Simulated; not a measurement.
The calculation's input:

```
crystal:
  lattice:
    - [5.0257927626, 0.0, 0.0]
    - [-2.5128963813, 4.3524642065, 0.0]
    - [0.0, 0.0, 11.1128324793]
  atoms:
    - { symbol: Al, position: [0.4699475371, 0.0, 0.3333333333] }
    - { symbol: Al, position: [0.0, 0.4699475371, 0.6666666667] }
    - { symbol: Al, position: [0.5300524629, 0.5300524629, 0.0] }
    - { symbol: P, position: [0.4707287157, 0.0, 0.8333333333] }
    - { symbol: P, position: [0.0, 0.4707287157, 0.1666666667] }
    - { symbol: P, position: [0.5292712843, 0.5292712843, 0.5] }
    - { symbol: O, position: [0.415496202, 0.2520740958, 0.8858354093] }
    - { symbol: O, position: [0.7479259042, 0.1634221061, 0.2191687426] }
    - { symbol: O, position: [0.8365778939, 0.584503798, 0.5525020759] }
    - { symbol: O, position: [0.2520740958, 0.415496202, 0.1141645907] }
    - { symbol: O, position: [0.1634221061, 0.7479259042, 0.7808312574] }
    - { symbol: O, position: [0.584503798, 0.8365778939, 0.4474979241] }
    - { symbol: O, position: [0.4153271698, 0.2856976142, 0.3992699267] }
    - { symbol: O, position: [0.7143023858, 0.1296295556, 0.73260326] }
    - { symbol: O, position: [0.8703704444, 0.5846728302, 0.0659365934] }
    - { symbol: O, position: [0.2856976142, 0.4153271698, 0.6007300733] }
    - { symbol: O, position: [0.1296295556, 0.7143023858, 0.26739674] }
    - { symbol: O, position: [0.5846728302, 0.8703704444, 0.9340634066] }
basis:
  ecutwfc: 420
kpoints:
  mp_grid: { grid: [6, 6, 2] }
hamiltonian:
  xc: pbe
scf:
  occupations: { method: gaussian, width: 0.02 }
output:
  forces: true
  stress: true
  eigenvalues: true
  write_density: true
  write_potential: true
  elf: true
  volumetric_format: npy
relax:
  adjacent_minimum: "off"
  f_tol: 0.005
  max_steps: 80
  cell: { stress_tol: 0.05 }
```

Launched as:

```sh
dft run input.yaml --threads 8 --pin off --max-ram 22528MiB --backend cpu --events-out ev --progress --plain --runs-dir out
```

Below, planes, directions and counts refer to the conventional cell (a = 5.06 Å, b = 5.06 Å, c = 11.16 Å, α = 90.00°, β = 90.00°, γ = 120.00°).

The fields are those of the relaxed geometry.

Space group P3₁21.

Method: DFT PBE, scalar-relativistic, plane waves, PAW.

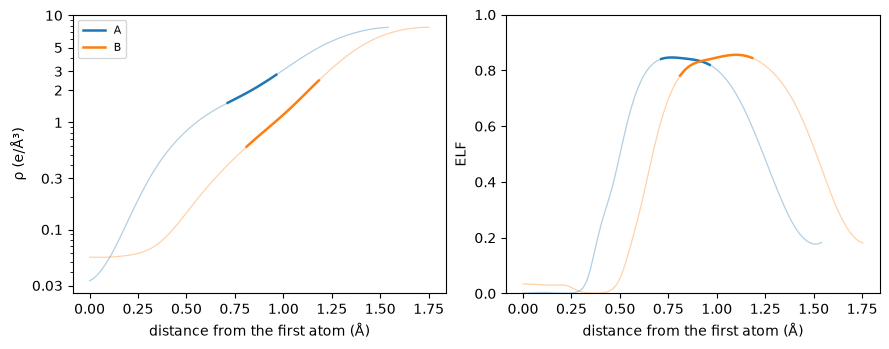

AlPO$_{4}$. Valence charge density (pseudo) and ELF along straight lines between neighbouring atoms. Thin, pale parts lie inside the atomic spheres.

In a PAW calculation such maps are meaningful between the atoms, not at the nuclei.

> Which curve belongs to which contact (Al–O and P–O)? The first atom named is at distance zero.

Curve A: P–O (1.54 Å): ρ is about 1.7 e/Å³ halfway; the ELF peaks at about 0.85 between the atoms (a polar covalent bond). Curve B: Al–O (1.75 Å): ρ is about 0.76 e/Å³ halfway; the ELF peaks at about 0.85 in the valence shell of O, 0.7 Å from its nucleus, and is about 0.80 at the midpoint.

Run time: the PBE cell relaxation behind this (18 atoms in its input) took 14 s of wall time on 8 threads of Intel Xeon 6975P-C (Granite Rapids), with a peak memory of 1 GiB. The host was shared, so the time is rough. The program was a development build.
